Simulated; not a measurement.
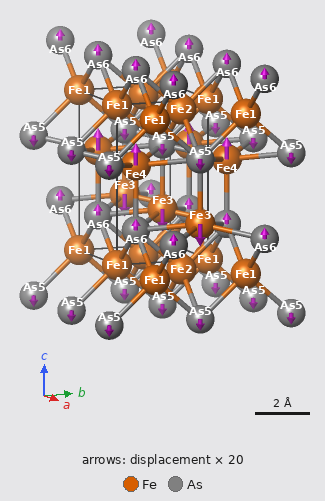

A relaxation of a crystal of Fe₂As (built on the Fe2As-type type). The starting structure is drawn; purple arrows show the displacements (the part carried along by the change of the cell is left out), magnified 20 times.

Style: ball-and-stick. Shown: the cell of the calculation, repeated 2 × 1 × 1 with one cell outlined, slightly off an axis.

All numbers below come from DFT PBEsol, scalar-relativistic, plane waves, PAW. Set-up: plane-wave cutoff 420 eV; k-point mesh 8 × 8 × 6; occupations gaussian; smearing width 0.05 eV; collinear spin; cell and atoms relaxed; force threshold 0.01 eV/Å; at most 60 steps.

Q: Atoms of which element are displaced furthest, and by how much?

A: Iron: up to 0.042 Å, against 0.022 Å for arsenic.

Q: What did the optimiser do to the structure, and how much energy did it gain?

A: After 3 accepted moves (4 points after the start) the energy has fallen by 0.435 eV per cell of the calculation. Largest force component: 0.44 eV/Å at the start, 0.0071 eV/Å at the end. Pressure: −15.36 GPa at the start and 0.04 GPa at the end. At 1 point the geometry stayed and the basis and grid were re-selected for the new cell (energy shift of 2.7 meV per cell of the calculation at most each time). The largest moves relative to the cell, 0.042 Å, are those of Fe3 and Fe4. Fe3 goes along −c. By element the largest moves are Fe 0.042 Å, As 0.022 Å. Cell: a = b 3.664 → 3.569 Å (−2.6 %), c 6.033 → 5.765 Å (−4.4 %). Volume −9.3 %. Near-neighbour distances that change, for instance: Fe1–Fe3 2.705 → 2.578 Å, Fe3–As5 2.443 → 2.356 Å, Fe3–As6 2.620 → 2.543 Å, Fe1–As5 2.431 → 2.363 Å. Among the angles between lasting bonds that change: As6–Fe3–As6 162.8° → 166.0°. The space group stays P4/nmm (No. 129). Cost: 80 s on 4 threads of Intel(R) Xeon(R) Platinum 8259CL CPU @ 2.50GHz (Skylake/Cascade Lake) (shared host), peak memory 0.89 GiB.
